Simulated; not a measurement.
**Run report: LiNbO$_{3}$, geometry relaxation (part 1 of 2)**

The run: geometry relaxation of LiNbO$_{3}$ (R-3c, 10 atoms in the cell). Method and program: DFT PBE, scalar-relativistic, plane waves, PAW, no spin polarisation.

The structure derives from an entry of the Crystallography Open Database. It belongs to a series of runs on one base structure; here: volume × 0.88, shape and atoms relaxed. Figures and captions count atoms from 1; the log counts them from 0 in places.

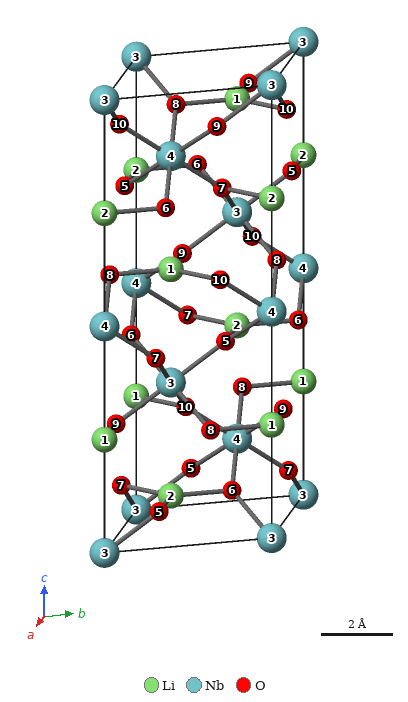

**Figure 1.** The starting structure (ball-and-stick view of the cell 3 times as large as that of the calculation, set on its symmetry axes, seen slightly off an axis; atoms are numbered from 1 in the order of the input). Near neighbours in the crystal (not all of them lie inside the picture): Li has 3 O at 1.83 Å; Nb has 6 O at 1.94 Å; O has 1 Li at 1.83 Å and 2 Nb at 1.94 Å.

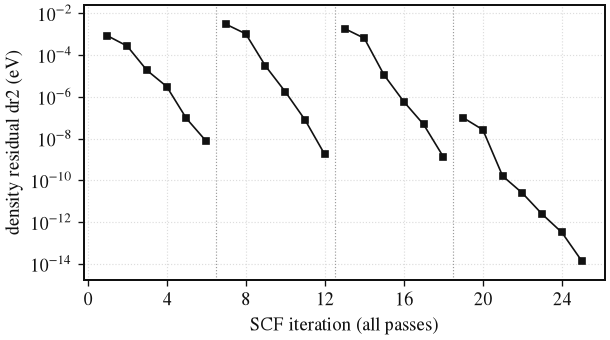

**Figure 2.** Convergence of the self-consistent field: density residual dr2 against the SCF iteration. The dotted lines part the SCF passes of the relaxation: geometry steps, rejected trials and re-solves on a re-selected basis. The passes take 6, 6, 6 and 7 iterations.

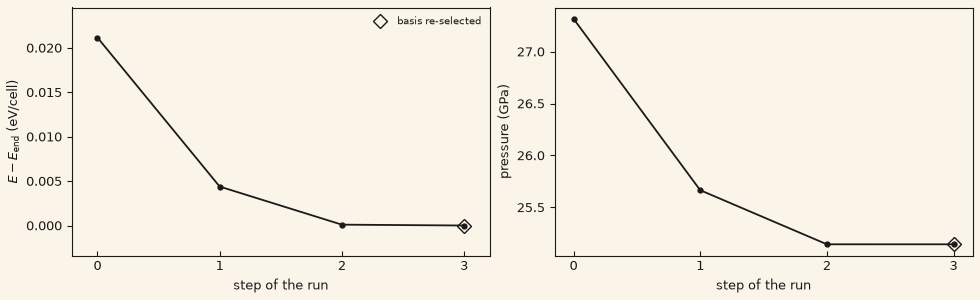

**Figure 3.** Progress of the relaxation, step by step (the first geometry is step 0 here and step 1 in the log).

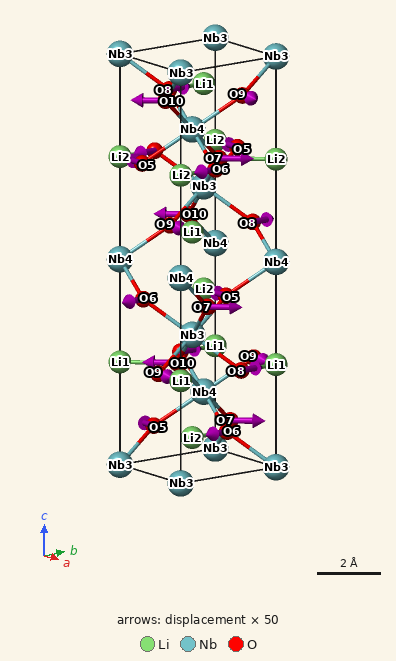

**Figure 4.** The starting structure with the displacements (without the part carried along by the change of the cell) as pink arrows, magnified 50 times (ball-and-stick view of the cell 3 times as large as that of the calculation, set on its symmetry axes, seen slightly off an axis). The largest moves relative to the cell, 0.023 Å, are those of O5, O6, O7, O8, O9 and O10. Nb and Li stay in place. The drawn cell changes at constant volume: a = b 5.010 → 5.016 Å (+0.1 %), c 13.191 → 13.158 Å (−0.3 %). Distances before and after: Li1–O10 1.832 → 1.812 Å, Nb3–O10 1.937 → 1.945 Å. The space group stays R-3c (No. 167). Over 2 geometry steps the energy falls by 21.1 meV per cell of the calculation. Largest force component: 0.3 eV/Å at the start, 0.0081 eV/Å at the end. The pressure goes from 27.32 to 25.14 GPa. A last SCF at the same geometry on a re-selected plane-wave basis shifts the energy by −0.1 meV per cell of the calculation. (Atoms are counted from 1 in the order of the input.)

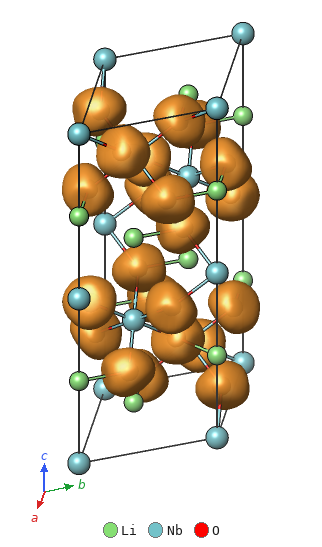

**Figure 5.** Isosurface of the ELF at 0.65 (orange), seen at an oblique angle. Only the valence region is drawn (cores and ρ < 0.01 e/Å³ removed). Sticks mark near contacts. The outline is the cell set on symmetry axes. Along the contacts the grid gives the following. Li–O (1.81 Å): the ELF is about 0.60 at the midpoint. Nb–O (1.95 Å): the ELF peaks at about 0.80 in the valence shell of O, 0.6 Å from its nucleus, and drops to about 0.25 between the two atoms. In a PAW calculation such maps are meaningful between the atoms, not at the nuclei.

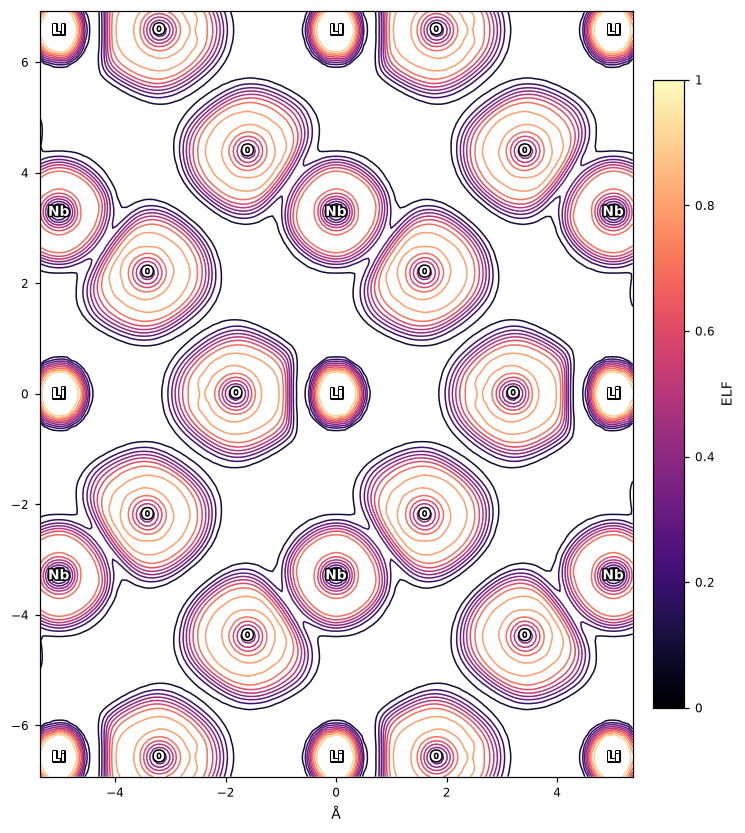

**Figure 6.** ELF on the (100) plane of the conventional cell. The section cuts through Li, Nb and O sites. Li–O (1.81 Å): the ELF is about 0.60 at the midpoint. Nb–O (1.95 Å): the ELF peaks at about 0.80 in the valence shell of O, 0.6 Å from its nucleus, and drops to about 0.25 between the two atoms. The strong features right at Li and Nb lie inside the PAW spheres (semicore, d or f shells) and say nothing about bonding.

The input and output of the run follow.

**Input file**
```yaml
crystal:
  lattice:
    - [2.5047586078, 1.4461230565, 4.3971343411]
    - [-2.5047586078, 1.4461230565, 4.3971343411]
    - [0.0, -2.8922461129, 4.3971343412]
  atoms:
    - { symbol: Li, position: [0.25, 0.25, 0.25] }
    - { symbol: Li, position: [0.75, 0.75, 0.75] }
    - { symbol: Nb, position: [0.0, 0.0, 0.0] }
    - { symbol: Nb, position: [0.5, 0.5, 0.5] }
    - { symbol: O, position: [0.1157159082, 0.3842840918, 0.75] }
    - { symbol: O, position: [0.75, 0.1157159082, 0.3842840918] }
    - { symbol: O, position: [0.3842840918, 0.75, 0.1157159082] }
    - { symbol: O, position: [0.25, 0.8842840918, 0.6157159082] }
    - { symbol: O, position: [0.8842840918, 0.6157159082, 0.25] }
    - { symbol: O, position: [0.6157159082, 0.25, 0.8842840918] }
basis:
  ecutwfc: 420
kpoints:
  mp_grid: { grid: [6, 6, 6] }
hamiltonian:
  xc: pbe
scf:
  occupations: { method: gaussian, width: 0.02 }
output:
  forces: true
  stress: true
  eigenvalues: true
  write_density: true
  write_potential: true
  elf: true
  volumetric_format: npy
relax:
  adjacent_minimum: "off"
  f_tol: 0.01
  max_steps: 30
  cell: { stress_tol: 0.1, fix: [volume] }
```

Launched with:
```bash
dft run input.yaml --threads 2 --pin off --max-ram 5120MiB --backend cpu --events-out ev --progress --plain --runs-dir out
```

**The program's output**
```
Engine: dft, aarch64-unknown-linux-gnu
Pseudopotentials: kind: paw
Pseudopotential: Li, paw, valence charge 3, recommended cutoff 420 eV (normal), Li.paw
Pseudopotential: Nb, paw, valence charge 13, recommended cutoff 420 eV (normal), Nb.paw
Pseudopotential: O, paw, valence charge 6, recommended cutoff 420 eV (normal), O.paw
Functional definition: PBE
  parameter kappa = 0.804
  parameter beta = 0.06672455060314922
  exchange = pbe_x(kappa = kappa, mu = beta*pi^2/3)
  correlation = pbe_c(beta = beta)
Crystal: 10 atoms, lattice volume = 95.564 Å³
Basis set: ecut = 420 eV, 1899 PW (Γ), exchange–correlation on 72×72×72 points (8 copies of the dense FFT grid, shifted against one another)
Bands: 44, of which v1, the nominal top of the filled ones, is band 34 counted from 1 (33 counted from 0)
Symmetry: 12 space group operations
Space group: R-3c (ITA 167), of the structure as read, at distance tolerance 4.6e-5 Å
k-points: 32 of 216
Non-local potential: Li, projectors of the file, l = 0: 3, l = 1: 2, l = 2: 1
Non-local potential: Nb, projectors of the file, l = 0: 3, l = 1: 2, l = 2: 2, l = 3: 1
Non-local potential: O, projectors of the file, l = 0: 2, l = 1: 2, l = 2: 1
PAW form: soft (Blöchl's): semilocal exchange-correlation on the pseudo side does not see the compensation charge
PAW one-centre angular grid: Li, 110 points (default); XC on 64 Gauss nodes
PAW one-centre angular grid: Nb, 590 points (default); XC on 64 Gauss nodes
PAW one-centre angular grid: O, 110 points (default); XC on 64 Gauss nodes
Initial density: superposition of atomic densities (neutral atoms: chi_scale 0, normalization atom), corrected by the library's trained network
Initial wavefunctions: pseudopotential atomic-orbital guess
Functional: x = pbe(κ = 0.804, μ = 0.2195149727645171), c = pbe(β = 0.06672455060314922)
SCF iter   1: F=—  HF=-12928.248150 eV  |F-HF|=—  |Δ(HF+E_count)|=         —  Δρ=1.64e-3  dr2=8.41e-4  ethr=1.77e-3  ⟨swp⟩=6.3  Hψ=5806  notcnv=0  defer=1
preconditioner: auto → Resta (q_TF=auto, 2.578 Å⁻¹)  ε∞=5.5  [insulator: Δε(μ)=2.839 eV  Ē_g=12.340 eV  σ=0.020 eV  W_gap=1.00  n_scr=26 (ndim 8)  ℏωp=26.3 eV  f_vac=0.003  D(μ)=0.00/eV (n_scr^D=0)  ε∞_Penn≈5.5]
SCF iter   2: F=—  HF=-12928.248621 eV  |F-HF|=—  |Δ(HF+E_count)|=   4.71e-4  Δρ=8.61e-4  dr2=2.70e-4  ethr=1.24e-6  ⟨swp⟩=2.1  Hψ=2502  notcnv=0  defer=64
SCF iter   3: F=—  HF=-12928.249076 eV  |F-HF|=—  |Δ(HF+E_count)|=   4.55e-4  Δρ=1.25e-4  dr2=1.86e-5  ethr=3.97e-7  ⟨swp⟩=2.0  Hψ=2059  notcnv=0  defer=64
SCF iter   4: F=—  HF=-12928.249087 eV  |F-HF|=—  |Δ(HF+E_count)|=   1.08e-5  Δρ=4.68e-5  dr2=3.11e-6  ethr=2.74e-8  ⟨swp⟩=2.8  Hψ=2308  notcnv=0  defer=64
iter 5 did not close the SCF: its close was put off for the readings that it lacked (scf_convergence_deferred on its scf_iter line)
SCF iter   5: F=-12928.249088 eV  HF=-12928.249088 eV  |F-HF|=5.93e-8  |Δ(HF+E_count)|=   9.12e-7  Δρ=1.17e-5  dr2=9.16e-8  ethr=4.57e-9  ⟨swp⟩=2.0  Hψ=1843  notcnv=0  defer=64
SCF iter   6: F=-12928.249088 eV  HF=-12928.249088 eV  |F-HF|=6.25e-9  |Δ(HF+E_count)|=   8.19e-8  Δρ=3.44e-6  dr2=7.51e-9  ethr=1.35e-10  ⟨swp⟩=10.7  Hψ=9240  notcnv=0
SCF 1 converged in 6 iterations: F = -12928.249088 eV  dr2 = 7.51e-9
  greatest PAW one-centre occupation: 1.000 electrons in one spin orbital (limit 2), on the Li atom at site 1 (counted from 0), in its partial waves of l = 0
relax step   1: F+E_penalty+E_count = -12928.24908805 eV  Δ(F+E_penalty+E_count) = +0.000e0 eV  max|allowed force component| = 3.035e-1 eV/Å  Δτ_max = 0.0000 Å  P = +27.316 GPa  Ω = 95.564 Å³  fix = [volume]  reactions: volume +27.316 GPa  (6 SCF iters, dr2 threshold 1.00e-7 eV, accepted)
Basis set: ecut = 420 eV, 1887 PW (Γ), exchange–correlation on 72×72×72 points (8 copies of the dense FFT grid, shifted against one another)
Initial density: handed on by an earlier stage of this run
Initial wavefunctions: those handed on with the density
iter 1 solved again at ethr=4.43e-6 eV; its pass at ethr=3.10e-3 eV (dr2=3.01e-3 eV) is discarded
SCF iter   1: F=—  HF=-12928.266626 eV  |F-HF|=—  |Δ(HF+E_count)|=         —  Δρ=1.83e-3  dr2=2.99e-3  ethr=4.43e-6  ⟨swp⟩=3.5  Hψ=6523  notcnv=0  defer=1
preconditioner: auto → Resta (q_TF=auto, 2.578 Å⁻¹)  ε∞=5.6  [insulator: Δε(μ)=2.788 eV  Ē_g=12.273 eV  σ=0.020 eV  W_gap=1.00  n_scr=26 (ndim 8)  ℏωp=26.3 eV  f_vac=0.003  D(μ)=0.00/eV (n_scr^D=0)  ε∞_Penn≈5.6]
SCF iter   2: F=—  HF=-12928.266078 eV  |F-HF|=—  |Δ(HF+E_count)|=   5.48e-4  Δρ=9.95e-4  dr2=1.04e-3  ethr=4.40e-6  ⟨swp⟩=1.7  Hψ=1786  notcnv=0
SCF iter   3: F=—  HF=-12928.265857 eV  |F-HF|=—  |Δ(HF+E_count)|=   2.21e-4  Δρ=1.54e-4  dr2=2.99e-5  ethr=1.53e-6  ⟨swp⟩=2.0  Hψ=1965  notcnv=0
SCF iter   4: F=—  HF=-12928.265860 eV  |F-HF|=—  |Δ(HF+E_count)|=   2.82e-6  Δρ=4.35e-5  dr2=1.76e-6  ethr=4.40e-8  ⟨swp⟩=2.3  Hψ=2180  notcnv=0
iter 5 did not close the SCF: its close was put off for the readings that it lacked (scf_convergence_deferred on its scf_iter line)
SCF iter   5: F=-12928.265860 eV  HF=-12928.265860 eV  |F-HF|=4.73e-8  |Δ(HF+E_count)|=   7.54e-7  Δρ=9.34e-6  dr2=7.90e-8  ethr=2.59e-9  ⟨swp⟩=2.0  Hψ=2338  notcnv=0
SCF iter   6: F=-12928.265860 eV  HF=-12928.265860 eV  |F-HF|=1.62e-9  |Δ(HF+E_count)|=   5.95e-8  Δρ=1.47e-6  dr2=1.73e-9  ethr=1.16e-10  ⟨swp⟩=7.2  Hψ=8357  notcnv=0
the search or the solves at the SCF's close seem to have found levels that the self-consistency loop had missed (the run counts 1). By its estimate they hold under 1e-12 electrons; where the run keeps them, the occupations were computed again with them
SCF 2 converged in 6 iterations: F = -12928.265860 eV  dr2 = 1.73e-9
relax step   2: F+E_penalty+E_count = -12928.26586044 eV  Δ(F+E_penalty+E_count) = -1.677e-2 eV  max|allowed force component| = 9.646e-2 eV/Å  Δτ_max = 0.0149 Å  P = +25.665 GPa  Ω = 95.564 Å³  energy of the carried Pulay correction = +1.461e-16 eV  fix = [volume]  reactions: volume +25.665 GPa  (6 SCF iters, dr2 threshold 1.00e-6 eV, accepted)
iter 1 solved again at ethr=2.73e-6 eV; its pass at ethr=3.10e-3 eV (dr2=1.86e-3 eV) is discarded
```

Time and hardware: the PBE fixed-volume relaxation behind this (10 atoms in its input) took 33 s on 2 threads of Arm Neoverse N1, with a peak memory of 0.45 GiB. The host was shared, and the program was a development build.
